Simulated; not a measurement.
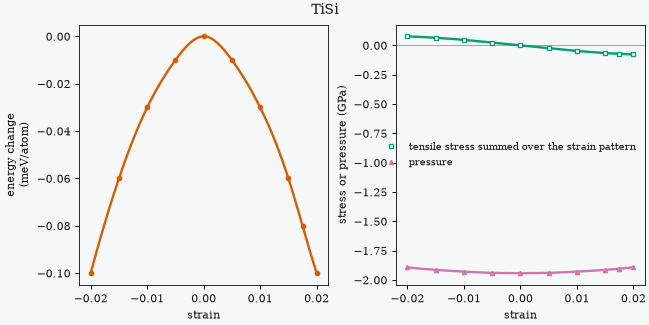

Plotted: energy change, tensile stress summed over the strain pattern and pressure against strain for TiSi, space group Amm2 (No. 38).

Cell as given: a = 3.799 Å, b = 2.800 Å, c = 2.800 Å, α = 80.36°, β = 90.00°, γ = 90.00°; 2 atoms.

Computed with an electronic-structure code: homogeneous strain of a crystal along one Voigt pattern with engineering shear, fractional coordinates fixed, by plane-wave density functional theory with PAW datasets, free energies less that of the undisturbed cell, pressure positive in compression; scalar-relativistic. Level: r2SCAN, no spin polarisation.

```
       setting                                                          value
   wave cutoff                                                         500 eV
        k mesh                                                       12×18×18
   occupations                                                       Gaussian
smearing width                                                        0.15 eV
       k shift                                         (0, 0, 0) (mesh steps)
         start                                                       as given
strain pattern  (0, 0, 0, 0, 1, 0) (xx yy zz yz xz xy with engineering shear)
```

The points at strain −0.015, −0.005, 0.01 and 0.02 follow from computed ones by symmetry.

Give the values behind the plot as a table.

| strain | energy change (meV/atom) | tensile stress summed over the strain pattern (GPa) | pressure (GPa) |
| --- | --- | --- | --- |
| −0.0200 | −0.10 | 0.077 | −1.893 |
| −0.0150 | −0.06 | 0.065 | −1.914 |
| −0.0100 | −0.03 | 0.047 | −1.929 |
| −0.0050 | −0.01 | 0.024 | −1.939 |
| 0.0000 | 0.00 | 0.000 | −1.942 |
| 0.0050 | −0.01 | −0.024 | −1.939 |
| 0.0100 | −0.03 | −0.047 | −1.929 |
| 0.0150 | −0.06 | −0.065 | −1.914 |
| 0.0175 | −0.08 | −0.072 | −1.904 |
| 0.0200 | −0.10 | −0.077 | −1.893 |

Note: reference crystal is not relaxed.

Run times: 5 of the runs behind this (r2SCAN single point; inputs of 2 atoms) took 88 s to 2 min of wall time each (median 2 min), on one thread of Arm Neoverse V2. Launch command: `dft run input.yaml --threads 1 --pin off --max-ram 2560MiB --backend cpu --events-out ev --progress --plain --runs-dir out`. The hosts were shared, so the times are rough. The program was a development build.
